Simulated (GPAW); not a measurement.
# CrSe$_{2}$: what the fields show

```
Se Cr
1.0
     5.99234    0.00000    0.00000
     0.00000    3.45777    0.00000
    -0.95370    0.00000   11.73764
Se Cr
4 2
Direct
  0.31327 0.00000 0.87295
  0.81327 0.50000 0.87295
  0.18673 0.50000 0.12705
  0.68673 0.00000 0.12705
  0.00000 0.00000 0.00000
  0.50000 0.50000 0.00000
```

Space group C2/m; a structure from a database of computed crystals, not necessarily the ambient phase; spin-polarised.

Computed with Kohn-Sham DFT of a periodic cell, PBE, GPAW PAW data sets (gpaw-data 1.2.1) (GPAW).

In a PAW calculation such maps are meaningful between the atoms, not at the nuclei.

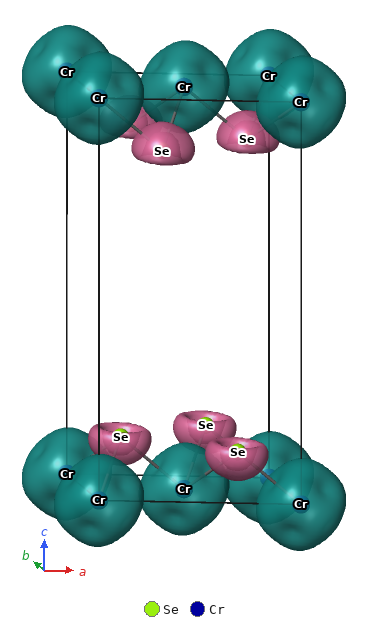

Figure 1. Isosurfaces of the magnetisation density (up minus down) at +0.04 (teal) and −0.04 e/Å³ (pink), seen slightly off an axis. Sticks mark near contacts.

Question: Where is the spin, and how is it ordered?

Answer: The spin density sits on Cr: +2.4 μB (×2) in one cell of 6 atoms, with smaller moments on Se (up to −0.14 μB): parallel moments, as they must be, since the calculation's own cell holds one magnetic site. The cell of the calculation (3 atoms) carries 2.2 μB of net spin moment.

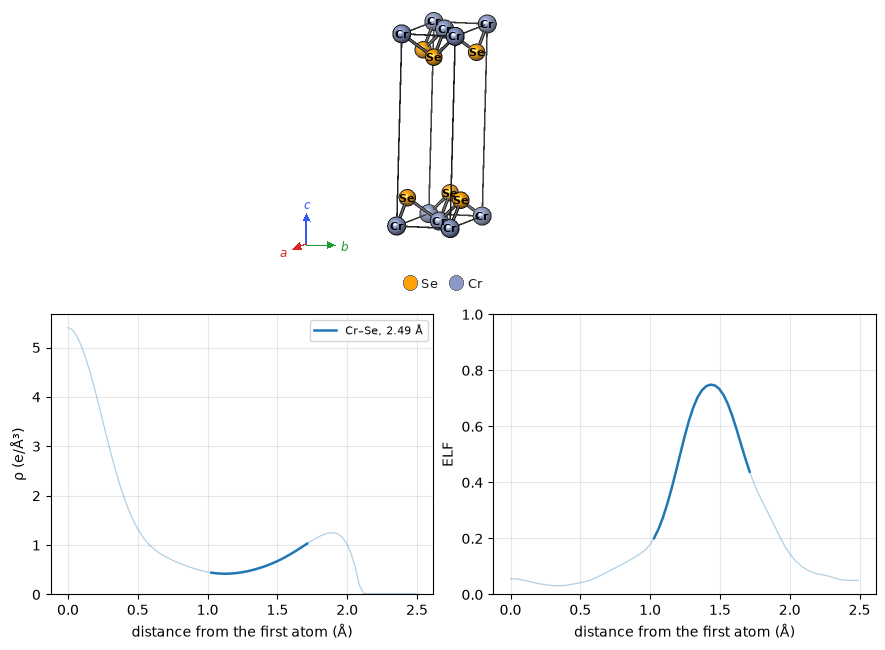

Figure 2. Valence pseudo-density and electron localisation function along straight lines between neighbouring atoms. Thin, pale parts lie inside the atomic spheres. The structure is drawn too.

Question: What can be read from the curves?

Answer: Cr–Se (2.49 Å): ρ at the midpoint is about 0.45 e/Å³; the ELF is about 0.55 at the midpoint.

Timing: the PBE single point behind this (3 atoms in its input) took 3.4 min on one thread of Arm Neoverse V2. The host was shared, so the time is rough.
